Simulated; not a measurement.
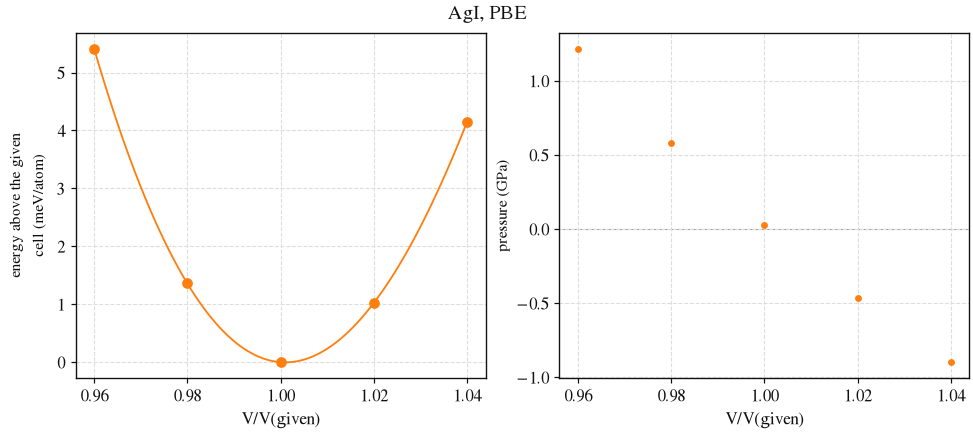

Calculation: plane-wave density functional theory, PAW datasets, Gaussian smearing 0.05 eV: equation of state, the given cell scaled in volume with shape and atoms relaxed at each volume (as far as symmetry leaves them free); third-order Birch-Murnaghan fit. Level: PBE, no spin polarisation.

```tsv
setting	value
PAW set	soft_2
wave cutoff	420 eV
k mesh	10×10×10
```

Cell as given: a = 4.685 Å, b = 4.685 Å, c = 4.685 Å, α = 60.00°, β = 60.00°, γ = 60.00°; 2 atoms.

Caption: Energy above the given cell and pressure against V/V(given) for AgI, space group F-43m (No. 216).

V(given) is 36.36 Å³/atom.

A third-order Birch–Murnaghan fit gives V0 = 36.40 Å³/atom, B0 = 26 GPa and B′ = 5.2. The energy above the given cell is 5.41 meV/atom at V/V(given) 0.96 and 4.14 meV/atom at 1.04; the lowest computed point is at V/V(given) 1.00 (0.00 meV/atom). The pressure falls from 1.216 GPa at V/V(given) 0.96 to −0.899 GPa at 1.04, and changes sign near 1.00.

One of the inputs:
```
crystal:
  lattice:
    - [0.0, 3.3128479699, 3.3128479699]
    - [3.3128479699, 0.0, 3.3128479699]
    - [3.3128479699, 3.3128479699, 0.0]
  atoms:
    - { symbol: Ag, position: [0.0, 0.0, 0.0] }
    - { symbol: I, position: [0.75, 0.75, 0.75] }
basis:
  ecutwfc: 420
  ecutrho_ratio: 4
kpoints:
  mp_grid: { grid: [10, 10, 10] }
  band_path:
    path:
      - [[0.0, 0.0, 0.0], [-0.5, -0.5, 0.0], [-0.375, -0.375, 0.25]]
      - [[-0.375, 0.0, 0.375], [0.0, 0.0, 0.0], [0.0, 0.0, 0.5], [-0.5, -0.25, 0.25], [-0.5, -0.5, 0.0]]
    npoints: 14
hamiltonian:
  xc: pbe
scf:
  occupations: { method: gaussian, width: 0.05 }
  n_extra_bands: 11
output:
  forces: true
  stress: true
  eigenvalues: true
  populations: true
  dos: { projected: true, de: 0.02, nscf_kmesh: { grid: [15, 15, 15] } }
  bader: true
  write_density: true
  write_potential: true
  elf: true
  volumetric_format: npy
```

Run as:
```bash
dft run input.yaml --threads 2 --pin off --max-ram 2662MiB --backend cpu --events-out ev --progress --plain --runs-dir out
```

Cost: 5 of the runs behind this (PBE single point; inputs of 2 atoms) took 3 to 22 s of wall time each (median 3 s), on 2 threads of Arm Neoverse V2. The hosts were shared, and the program was a development build.
